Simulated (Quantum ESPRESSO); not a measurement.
## Energy of CdGeAs₂ along an even scaling of the cell

System: CdGeAs₂ (8 atoms in the cell).
Method: Kohn-Sham DFT of a periodic cell, PBEsol, GBRV 1.5 PBEsol, no spin polarisation (Quantum ESPRESSO 7.5).

The 7 runs differ only in the geometry, by an even scaling of the cell at fixed fractional positions. The structure derives from a Materials Project entry.

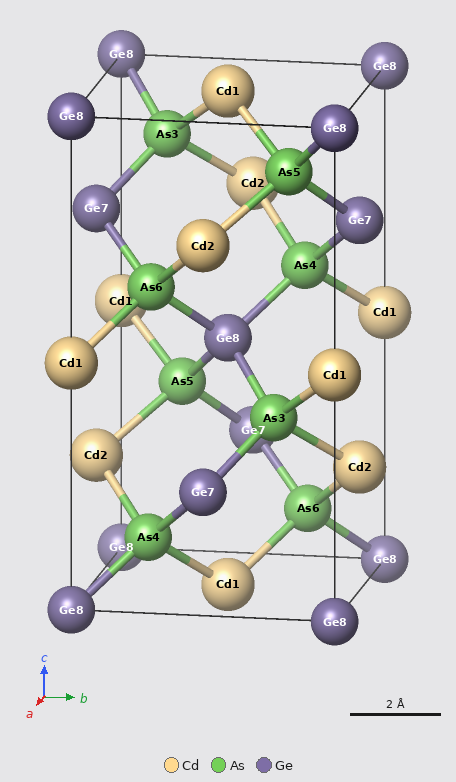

Figure 1. The structure of run 4 (ball-and-stick view of the cell 2 times as large as that of the calculation, set on its symmetry axes, seen slightly off an axis; atoms are numbered from 1 in the order of the input).

## Input of run 4
```
&CONTROL
  calculation = 'scf'
  prefix = 'pwscf'
  outdir = './tmp'
  pseudo_dir = './pseudo'
  tprnfor = .true.
  tstress = .true.
  disk_io = 'nowf'
/
&SYSTEM
  ibrav = 0
  nat = 8
  ntyp = 3
  ecutwfc = 45
  ecutrho = 360
  nbnd = 48
  occupations = 'smearing'
  smearing = 'fd'
  degauss = 0.00367493
/
&ELECTRONS
  conv_thr = 1.6d-09
  electron_maxstep = 120
  mixing_beta = 0.5
/
ATOMIC_SPECIES
Cd   112.4140 cd_pbesol_v1.uspp.F.UPF
As    74.9216 as_pbesol_v1.uspp.F.UPF
Ge    72.6300 ge_pbesol_v1.4.uspp.F.UPF
CELL_PARAMETERS angstrom
  -2.9888745628    2.9888745628    5.6642966801
   2.9888745628   -2.9888745628    5.6642966801
   2.9888745628    2.9888745628   -5.6642966801
ATOMIC_POSITIONS crystal
Cd     0.5000000000    0.5000000000    0.0000000000
Cd     0.2500000000    0.7500000000    0.5000000000
As     0.0962175700    0.1250000000    0.4712175700
As     0.3750000000    0.9037824300    0.0287824300
As     0.6537824300    0.6250000000    0.5287824300
As     0.8750000000    0.3462175700    0.9712175700
Ge     0.7500000000    0.2500000000    0.5000000000
Ge     0.0000000000    0.0000000000    0.0000000000
K_POINTS automatic
6 6 6 0 0 0
```

Command:
```bash
OMP_NUM_THREADS=1 mpirun -n 2 pw.x -nk 2 -in pw.in > pw.out
```

Run 3 differs from it as follows:
```diff
-  -2.9888745628    2.9888745628    5.6642966801
-   2.9888745628   -2.9888745628    5.6642966801
-   2.9888745628    2.9888745628   -5.6642966801
+  -2.9688143976    2.9688143976    5.6262801207
+   2.9688143976   -2.9688143976    5.6262801207
+   2.9688143976    2.9688143976   -5.6262801207
```

## Results, with one run withheld

```csv
run,volume per atom (Å³),"free energy per atom, from the lowest run given (meV)",pressure (GPa),gap on the mesh (eV)
1,23.783,14.59,3.69,0.00
2,24.289,5.24,2.14,0.15
3,24.795,?,?,?
4,25.301,0.00,−0.50,0.19
5,25.807,3.18,−1.60,0.19
6,26.313,9.66,−2.59,0.18
7,26.819,19.11,−3.47,0.18
```

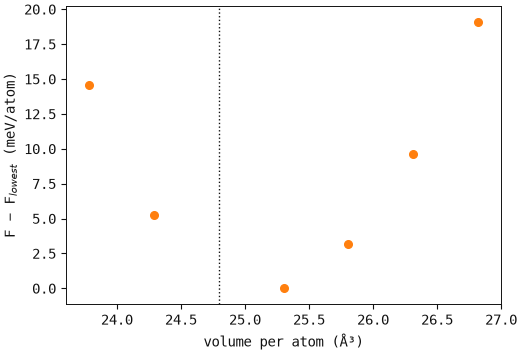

Figure 2. Free energy per atom of the runs given; the dotted line marks run 3.

Fit the runs given and predict run 3.

A cubic polynomial in V^(−2/3) (the Birch–Murnaghan form), fitted to the 6 runs given, misses them by under 0.01 meV per atom. With x = V^(−2/3) − 0.11589 Å⁻², it reads F = 0.14578 − 1117.4 x + 7.8328e+05 x² + 2.0826e+06 x³ (meV per atom). At run 3 it gives 0.54 meV per atom, and the run itself gives 0.54. The slope of the fit gives a pressure −dF/dV of 0.80 GPa there, and the run prints 0.75 GPa. The two needn't agree exactly: the fit is approximate, and the printed stress carries an error of its own. The fit has its minimum at 25.116 Å³ per atom, where V d²F/dV² gives 60.7 GPa. Cell shape and fractional positions are held, so this is the stiffness under even scaling; the relaxed bulk modulus wasn't computed. The gap on the mesh lies between 0.00 eV (run 1) and 0.20 eV (run 3); run 3 has 0.20 eV. These are gaps of this functional on this mesh, which can miss the band edges; they aren't the measured gap.

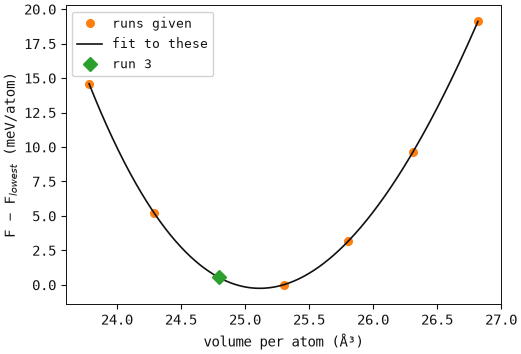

Figure 3. The fit and the withheld run.

## Some lines of the output (run 3)
```
[...]
     total energy              =    -815.13166776 Ry
     total energy              =    -815.28717350 Ry
     total energy              =    -815.31015191 Ry
     total energy              =    -815.31063725 Ry
     total energy              =    -815.31083227 Ry
     total energy              =    -815.31086359 Ry
     total energy              =    -815.31086406 Ry
     total energy              =    -815.31086421 Ry
     total energy              =    -815.31086423 Ry
     the Fermi energy is     6.6715 ev
!    total energy              =    -815.31086424 Ry
     The total energy is F=E-TS. E is the sum of the following terms:
     Computing stress (Cartesian axis) and pressure
          total   stress  (Ry/bohr**3)                   (kbar)     P=        7.49
```

Notes on the run: negative rho.

Timing: 7 timed runs behind this (PBEsol single point; inputs of 8 atoms) needed 3.4 to 3.6 min of wall time each (median 3.5 min), on 2 MPI ranks of Arm Neoverse V2. The hosts were shared with other jobs.
